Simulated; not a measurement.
Input

```
crystal:
  lattice:
    - [-3.9939696152, 0.0, 0.0]
    - [0.0, -3.9939696152, 0.0]
    - [0.0, 0.0, 12.9823115418]
  atoms:
    - { symbol: Ba, position: [0.0, 1.0, 0.8460423892] }
    - { symbol: Ba, position: [0.0, 1.0, 0.2307276459] }
    - { symbol: Ba, position: [0.0, 1.0, 0.5383850176] }
    - { symbol: Ti, position: [0.5, 0.5, 0.0768989601] }
    - { symbol: Ti, position: [0.5, 0.5, 0.3845563317] }
    - { symbol: Ti, position: [0.5, 0.5, 0.6922137034] }
    - { symbol: O, position: [0.5, 0.5, 0.2307276459] }
    - { symbol: O, position: [0.5, 0.5, 0.5383850176] }
    - { symbol: O, position: [0.5, 0.5, 0.8460423892] }
    - { symbol: O, position: [0.5, 0.0, 0.0768989601] }
    - { symbol: O, position: [0.5, 0.0, 0.3845563317] }
    - { symbol: O, position: [0.5, 0.0, 0.6922137034] }
    - { symbol: O, position: [1.0, 0.5, 0.0768989601] }
    - { symbol: O, position: [1.0, 0.5, 0.3845563317] }
    - { symbol: O, position: [1.0, 0.5, 0.6922137034] }
basis:
  ecutwfc: 500
kpoints:
  mp_grid: { grid: [7, 7, 3] }
hamiltonian:
  xc: r2scan
scf:
  occupations: { method: gaussian, width: 0.05 }
output:
  forces: true
  stress: true
  eigenvalues: true
  write_density: true
  write_potential: true
  elf: true
  volumetric_format: npy
```

Launched as:

```sh
dft run input.yaml --threads 2 --pin off --max-ram 5120MiB --backend cpu --events-out ev --progress --plain --runs-dir out
```

Below, planes, directions and counts refer to the conventional cell (a = 3.99 Å, b = 3.99 Å, c = 12.98 Å, α = 90.00°, β = 90.00°, γ = 90.00°).

Space group P4mm; not relaxed (largest force 1.7 eV/Å); computed pressure about −5 GPa in this cell; computed without spin polarisation.

The calculation used DFT r2SCAN, scalar-relativistic, plane waves, PAW.

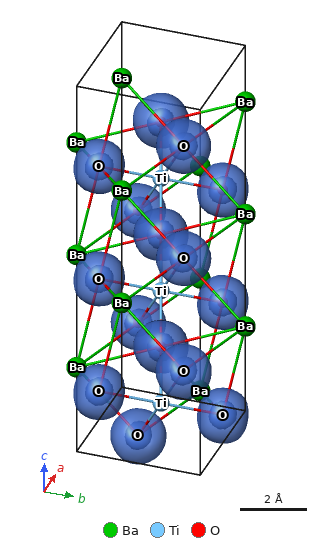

BaTiO₃. Isosurface of the ELF at 0.75 (blue), seen at an oblique angle. Only the valence region is drawn (cores and ρ < 0.01 e/Å³ removed). Sticks mark near contacts.

Core electrons are frozen (PAW), and the valence fields are smoothed inside the atomic spheres.

### Where are the electrons localised?

The ELF exceeds this value in nine regions wrapped around O (the valence shell of each), counted in one cell of 15 atoms. Regions shared between cells count once.

Values along some short contacts:
Ti–O (2.00 Å): the ELF peaks at about 0.80 in the valence shell of O, 0.6 Å from its nucleus, and is about 0.20 at the midpoint: no localised pair shows between them. Ba–O (2.82 Å): the ELF is about 0.10 at the midpoint: a largely ionic contact.

The r2SCAN single point behind this (15 atoms in its input) took 48 s of wall time on 2 threads of Arm Neoverse V1, with a peak memory of 0.91 GiB. The host was shared with other jobs. The program was a development build.
